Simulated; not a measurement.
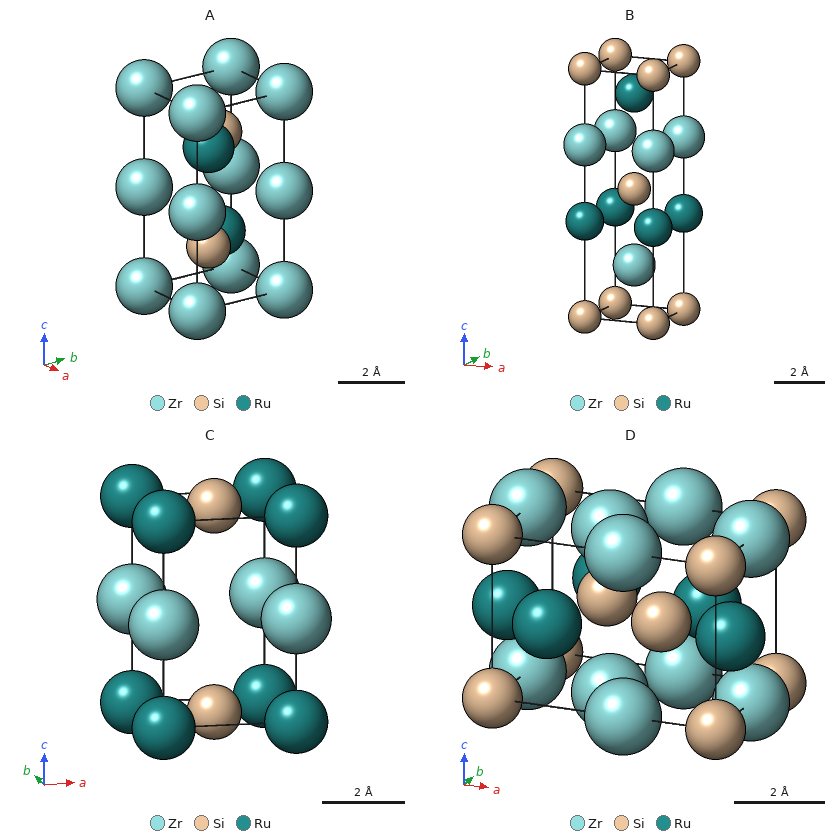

Four structures of ZrSiRu, each relaxed to rest (conventional cells in solid outline, small ones repeated, each panel with its own scale). Method: DFT PBE, scalar-relativistic, plane waves, PAW, without spin polarisation.

**What are the structures shown?**

A: ZrBeSi type, P6_3/mmc; B: 6 atoms a cell on a body-centred tetragonal lattice, I4mm; C: 3 atoms a cell on a primitive tetragonal lattice, P4/mmm; D: 9 atoms a cell on a primitive hexagonal lattice, P-62m.

**Which of these is lowest in energy, and how far above it do the others lie?**

D, then A (+267 meV/atom), B (+313 meV/atom) and C (+1105 meV/atom), energies at zero smearing.

**Collect the results in a table.**

| panel | structure | E − E(lowest) (meV/atom) | volume (Å³/atom) | gap (eV) |
| --- | --- | --- | --- | --- |
| D | P-62m | 0 | 16.0 | metal |
| A | P6_3/mmc | 267 | 16.3 | metal |
| B | I4mm | 313 | 15.9 | metal |
| C | P4/mmm | 1105 | 19.3 | metal |

Some of these may be structure types tried for this composition rather than known phases, and the most stable form need not be among them. Gaps are taken on the k-mesh or band path of each run.

Run times: 4 timed runs behind this (PBE cell relaxation; inputs of 3 to 9 atoms) needed 55 s to 8.8 min of wall time each, on one thread of Arm Neoverse V1 or Arm Neoverse V2. Launch command: `dft run input.yaml --threads 1 --pin off --max-ram 2560MiB --backend cpu --events-out ev --progress --plain --runs-dir out`. The hosts were shared with other jobs. The program was a development build.
